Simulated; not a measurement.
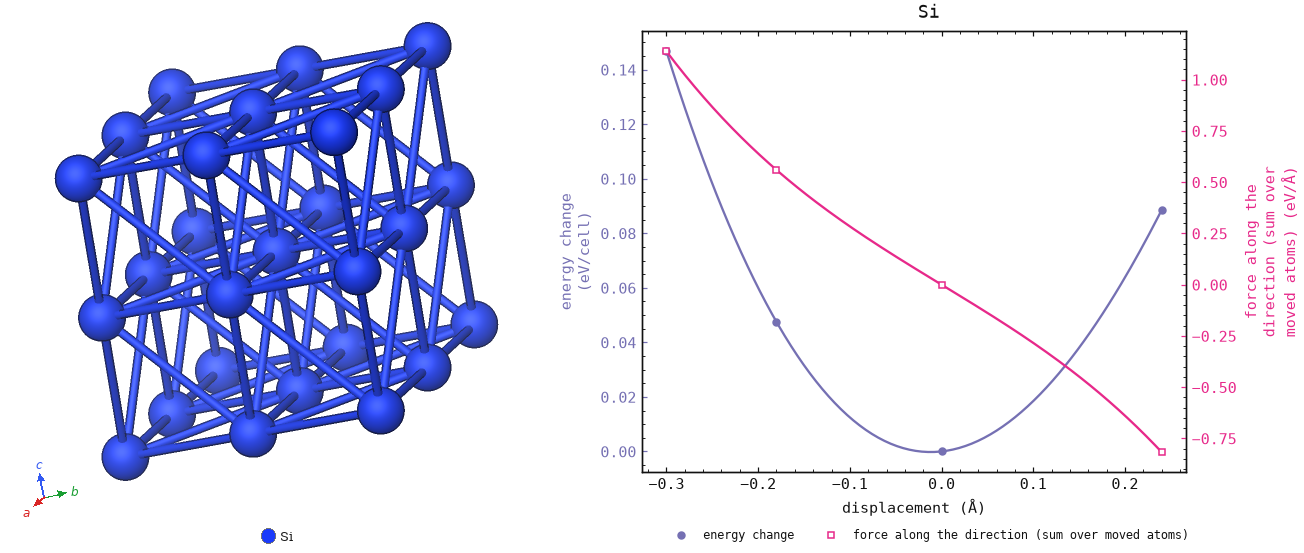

The figure shows the energy change and force along the direction (sum over moved atoms) against displacement for Si, space group Fm-3m (No. 225). The cell is drawn beside the plot.

Structure:
```
CELL_PARAMETERS angstrom
0.00000 3.80104 3.80104
3.80104 0.00000 3.80104
3.80104 3.80104 0.00000
ATOMIC_POSITIONS crystal
Si 0.00000 0.00000 0.00000
Si 0.00000 0.00000 0.50000
Si 0.00000 0.50000 0.00000
Si 0.00000 0.50000 0.50000
Si 0.50000 0.00000 0.00000
Si 0.50000 0.00000 0.50000
Si 0.50000 0.50000 0.00000
Si 0.50000 0.50000 0.50000
```

Method: one atom of a crystal moved along a line, all else fixed, by plane-wave density functional theory with PAW datasets, free energies less that of the undisturbed cell; scalar-relativistic. Level: PBE with D3(BJ), no spin polarisation.

| setting | value |
| --- | --- |
| wave cutoff | 420 eV |
| k mesh | 14×14×14 |
| occupations | Gaussian |
| smearing width | 0.15 eV |
| k shift | (0, 0, 0) (mesh steps) |
| start | relaxed |
| moved atom | 1 |
| direction | (0.7071, −0.7071, 0) (Cartesian unit vector) |

Q: Is the starting structure at a minimum along this coordinate?

A: Yes: the energy rises on both sides of the starting structure, which is therefore a minimum along this path.

Q: What does the force along the direction (sum over moved atoms) do across the range?

A: It falls from 1.14 eV/Å at displacement −0.30 Å to −0.82 eV/Å at 0.24 Å, and changes sign near 0.00 Å.

Run times: 4 of the runs behind this (PBE+D3(BJ) single point; inputs of 8 atoms) needed 14 s to 1.7 min of wall time each, on 1 to 2 threads of Arm Neoverse V2 or Intel Xeon at 2.7 GHz. Launch command of the longest: `dft run input.yaml --threads 1 --pin off --max-ram 2560MiB --backend cpu --events-out ev --progress --plain --runs-dir out`. The hosts were shared, and the program was a development build.
